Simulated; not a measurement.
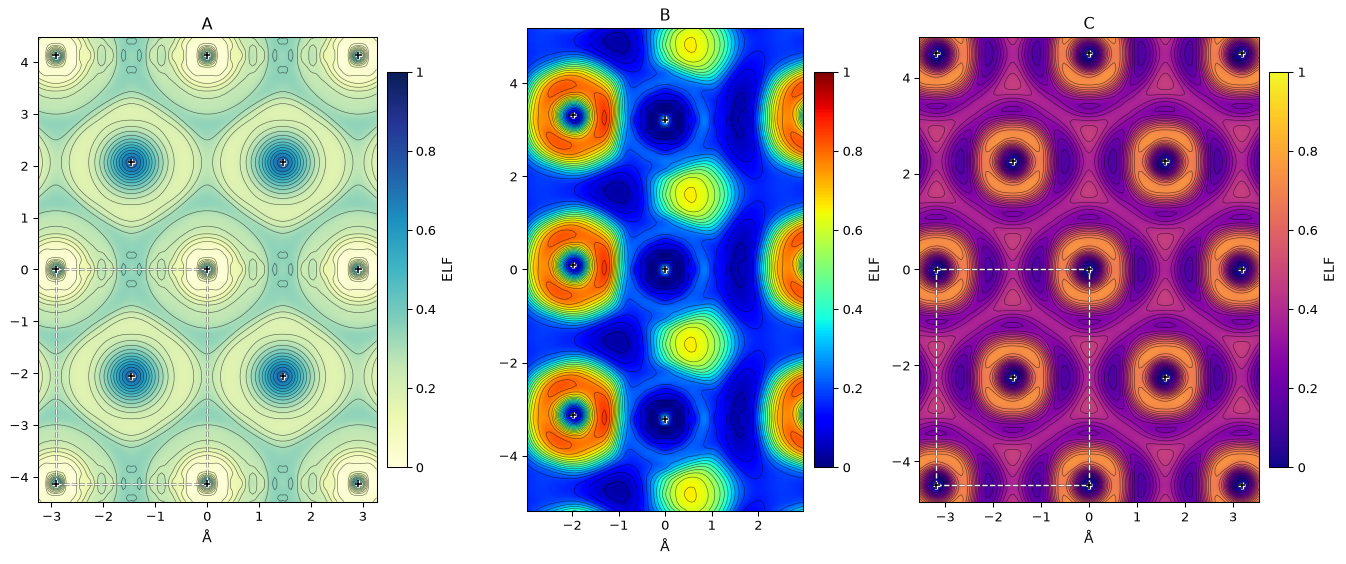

The ELF of 3 systems, each on a plane through atoms (crosses mark nuclei in the plane).

These are results of an electronic-structure code, DFT PBE, scalar-relativistic, plane waves, PAW, not measurements.

System 1: GaN, the (101̄) plane of the conventional cell. Space group P2₁; not relaxed (largest force 0.3 eV/Å).

```cif
data_structure
_symmetry_space_group_name_H-M 'P 1'
_symmetry_Int_Tables_number 1
_cell_length_a 3.2184
_cell_length_b 5.2430
_cell_length_c 3.2184
_cell_angle_alpha 90.000
_cell_angle_beta 120.000
_cell_angle_gamma 90.000
_cell_volume 47.03
loop_
_atom_site_label
_atom_site_type_symbol
_atom_site_fract_x
_atom_site_fract_y
_atom_site_fract_z
_atom_site_occupancy
Ga1 Ga 0.32637 0.00087 0.64068 1
Ga2 Ga 0.67363 0.50087 0.35932 1
N1 N 0.33892 0.62413 0.68753 1
N2 N 0.66108 0.12413 0.31247 1
```

System 2: GaNi, the (011̄) plane of the conventional cell. Space group Pm-3m; computed without spin polarisation.

```yaml
crystal:
  lattice:
    - [2.91780, 0.00000, 0.00000]
    - [0.00000, 2.91780, 0.00000]
    - [0.00000, 0.00000, 2.91780]
  atoms:
    - { symbol: Ga, position: [0.00000, 0.00000, 0.00000] }
    - { symbol: Ni, position: [0.50000, 0.50000, 0.50000] }
```

System 3: W, the (011̄) plane of the conventional cell. Space group Im-3m.

```xyz
2
Lattice="3.1836 0.0000 0.0000 0.0000 3.1836 0.0000 0.0000 0.0000 3.1836" Properties=species:S:1:pos:R:3 pbc="T T T"
W     0.0000    0.0000    0.0000
W     1.5918    1.5918    1.5918
```

Q: Match each panel to its system.

A: Panel A is system 2, GaNi: the plane holds Ga and Ni. Ga–Ni (2.53 Å): the ELF is about 0.30 at the midpoint. Panel B is system 1, GaN: the plane holds Ga and N. Ga–N (1.98 Å): the ELF peaks at about 0.85 in the valence shell of N, 0.7 Å from its nucleus, and is about 0.45 at the midpoint. Panel C is system 3, W: the plane holds W. W–W (2.76 Å): the ELF is about 0.40 at the midpoint.

Wall-clock times: PBE cell relaxation (2 runs), 2.5 to 7.4 s each on 2 to 4 threads; PBE single point (4 atoms), 14 s on 2 threads. They ran on Arm Neoverse V2 or Intel Xeon Platinum 8375C (Ice Lake). Launch command of the longest: `dft run input.yaml --threads 2 --pin off --max-ram 5120MiB --backend cpu --events-out ev --progress --plain --runs-dir out`. The times give a sense of scale, and aren't a controlled comparison. The hosts were shared, and the program was a development build.
